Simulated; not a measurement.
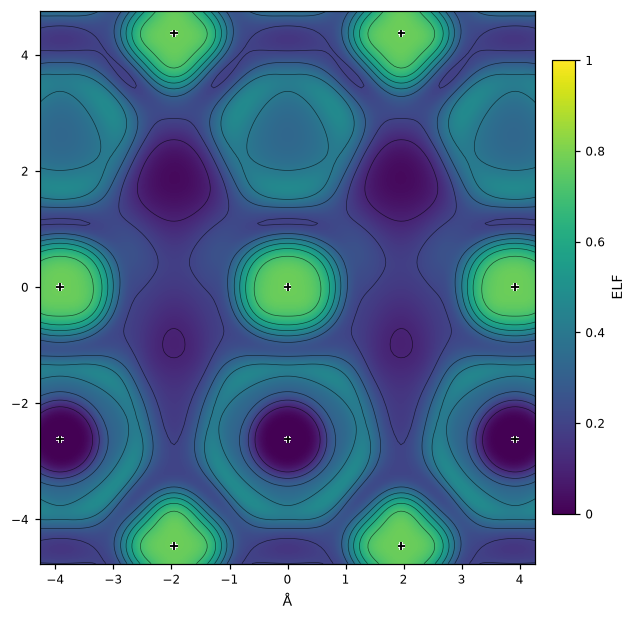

The ELF on a plane through atoms (crosses mark nuclei in the plane).

All numbers below come from DFT, PAW plane waves, r2SCAN.

Candidates:
A. Mn$_{3}$P, a = 9.09 Å, b = 9.09 Å, c = 4.56 Å, α = 90.00°, β = 90.00°, γ = 90.00°. Space group I-4; not relaxed (largest force 1.3 eV/Å); computed pressure about −23 GPa in this cell; computed without spin polarisation.
B. Nb$_{3}$Os, a = 5.17 Å, b = 5.17 Å, c = 5.17 Å, α = 90.00°, β = 90.00°, γ = 90.00°. Space group Pm-3n; computed pressure about −3 GPa in this cell; computed without spin polarisation.
C. SbRh, a = 6.06 Å, b = 3.92 Å, c = 6.42 Å, α = 90.00°, β = 90.00°, γ = 90.00°. Space group Pnma; computed pressure about −4 GPa in this cell; computed without spin polarisation.

Which system is this?

Answer. Candidate C: SbRh on the (101) plane of the conventional cell, which holds Rh and Sb. Sb–Rh (2.63 Å): the ELF is about 0.40 at the midpoint. Sb–Rh (2.68 Å): the ELF is about 0.45 at the midpoint.

Timing: 3 timed runs behind this (inputs of 8 to 16 atoms) took 79 s to 5 min of wall time each, on one thread (processor not recorded). The program was a development build.
